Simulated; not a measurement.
A periodic structure is given below.

```yaml
crystal:
  lattice:
    - [5.04891, 0.00000, 0.00000]
    - [0.00000, 5.04891, 0.00000]
    - [0.00000, 0.00000, 4.23128]
  atoms:
    - { symbol: Fe, position: [0.66668, 0.16668, 0.00000] }
    - { symbol: Fe, position: [0.16668, 0.33332, 0.00000] }
    - { symbol: Fe, position: [0.83332, 0.33332, 0.50000] }
    - { symbol: Fe, position: [0.33332, 0.16668, 0.50000] }
    - { symbol: B, position: [0.00000, 0.00000, 0.75000] }
    - { symbol: B, position: [0.00000, 0.00000, 0.25000] }
    - { symbol: Fe, position: [0.16668, 0.66668, 0.50000] }
    - { symbol: Fe, position: [0.66668, 0.83332, 0.50000] }
    - { symbol: Fe, position: [0.33332, 0.83332, 0.00000] }
    - { symbol: Fe, position: [0.83332, 0.66668, 0.00000] }
    - { symbol: B, position: [0.50000, 0.50000, 0.25000] }
    - { symbol: B, position: [0.50000, 0.50000, 0.75000] }
```

### Before looking at a picture, describe the arrangement of atoms.

Its composition is Fe2B. It is body-centred tetragonal, space group I4/mcm (No. 140). Atoms per cell: 12 (8 Fe, 4 B). Numbers of contacts at bonding distance: Fe 7 and B 8. Not all metal-metal contacts are counted.

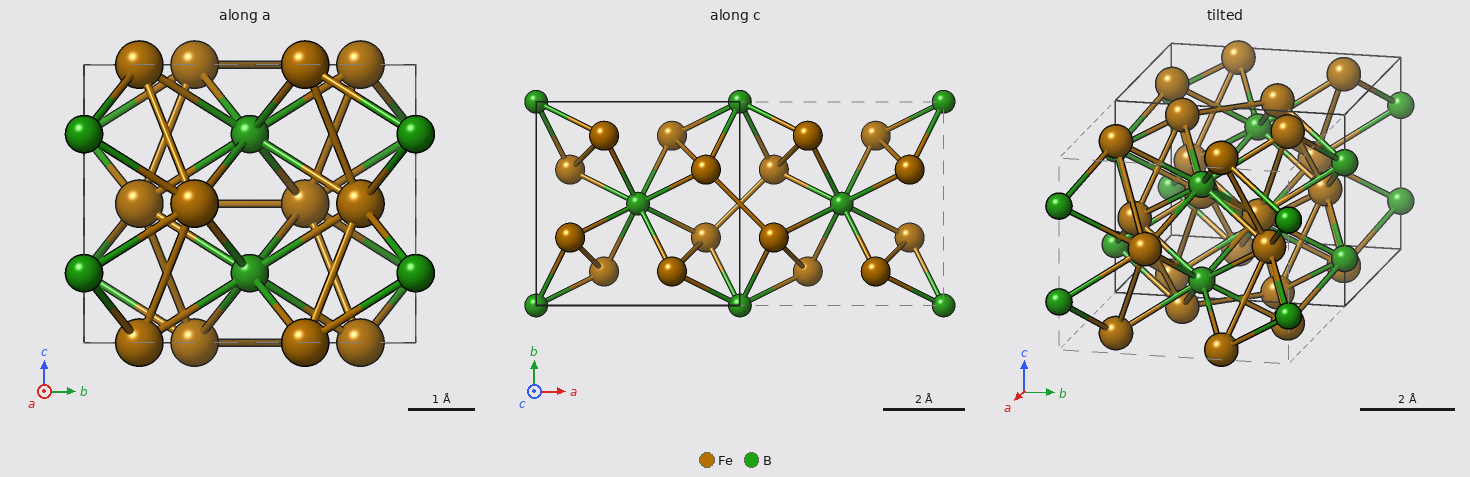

Ball-and-stick representation of a periodic structure, projected along the a axis, along the c axis and slightly off an axis. One conventional unit cell is drawn solid; the view covers 2×1×1 cells.

Origin of the cell: a structure as deposited in the Crystallography Open Database. The picture shows the end point of a geometry optimisation with the program, DFT PBE, scalar-relativistic, plane waves, PAW.

Cost: a run of the PBE cell relaxation behind this (6 atoms in its input) took 2.3 min (wall time) on 2 threads of Arm Neoverse V2, with a peak memory of 0.85 GiB. Launch command: `dft run input.yaml --threads 2 --pin off --max-ram 5120MiB --backend cpu --events-out ev --progress --plain --runs-dir out`. The host was shared with other jobs. The program was a development build.
